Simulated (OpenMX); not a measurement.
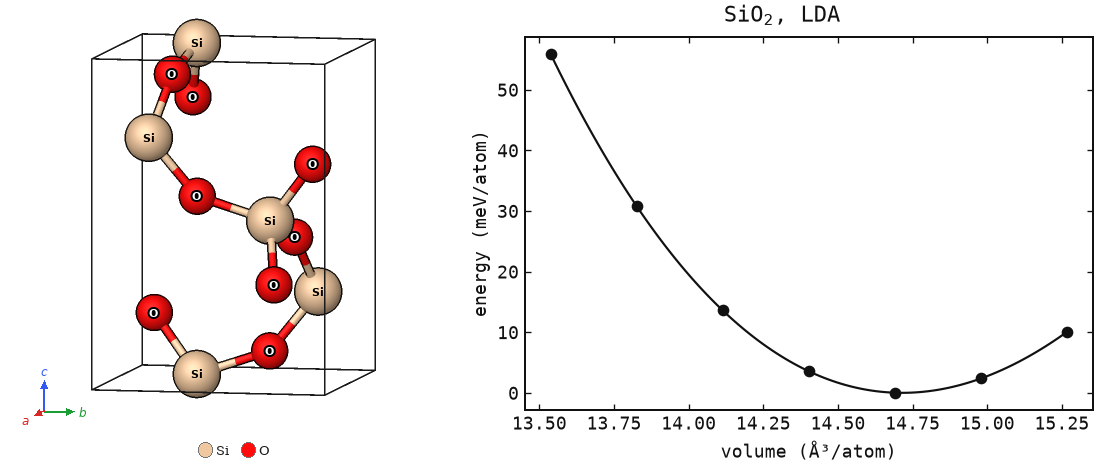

The plot gives the computed energy against volume for SiO₂, space group P4_12_12 (No. 92). The conventional cell is drawn beside the plot.

Structure:
```
CELL_PARAMETERS angstrom
4.98200 0.00000 0.00000
0.00000 4.98200 0.00000
0.00000 0.00000 6.96300
ATOMIC_POSITIONS crystal
Si 0.79897 0.20103 0.75000
Si 0.70103 0.70103 0.50000
Si 0.20103 0.79897 0.25000
Si 0.29897 0.29897 0.00000
O 0.10347 0.23989 0.82187
O 0.26011 0.60347 0.07187
O 0.89653 0.76011 0.32187
O 0.73989 0.39653 0.57187
O 0.60347 0.26011 0.92813
O 0.76011 0.89653 0.67813
O 0.39653 0.73989 0.42813
O 0.23989 0.10347 0.17813
```

How it was computed, with OpenMX 3.8.5: DFT in numerical atomic orbitals with pseudopotentials, no spin polarisation; energies at scaled volumes of the given cell, shape and fractions fixed, counted from the fit's minimum, third-order Birch-Murnaghan fit. Level: LDA.

| setting | value |
| --- | --- |
| k mesh | 7×7×5 |
| occupations | Fermi–Dirac |
| smearing width | 0.05 eV |
| potentials | OpenMX 2013 LDA set |
| program settings | basis standard, basis files Si Si7.0-s2p2d1, basis files O O6.0-s2p2d1, grid cutoff 5442.28 eV, grid points 60-60-84 |

How stiff is the solid, and where is its volume at rest?

Answer. A third-order Birch–Murnaghan fit gives V0 = 14.71 Å³/atom, B0 = 166 GPa and B′ = 4.0.

Caveats: the atomic fractions, and in a volume scan the shape, are frozen while scaling, which makes layered, chain and framework solids too stiff.

Cost: 7 of the runs behind this (LDA single point; inputs of 12 atoms) needed 4.5 to 5.1 min of wall time each (median 4.7 min), on one thread of Intel Xeon 6975P-C (Granite Rapids). Launch command: `openmx SiO2.dat -nt 1 > SiO2.std`. The hosts were shared with other jobs, which can slow a run.
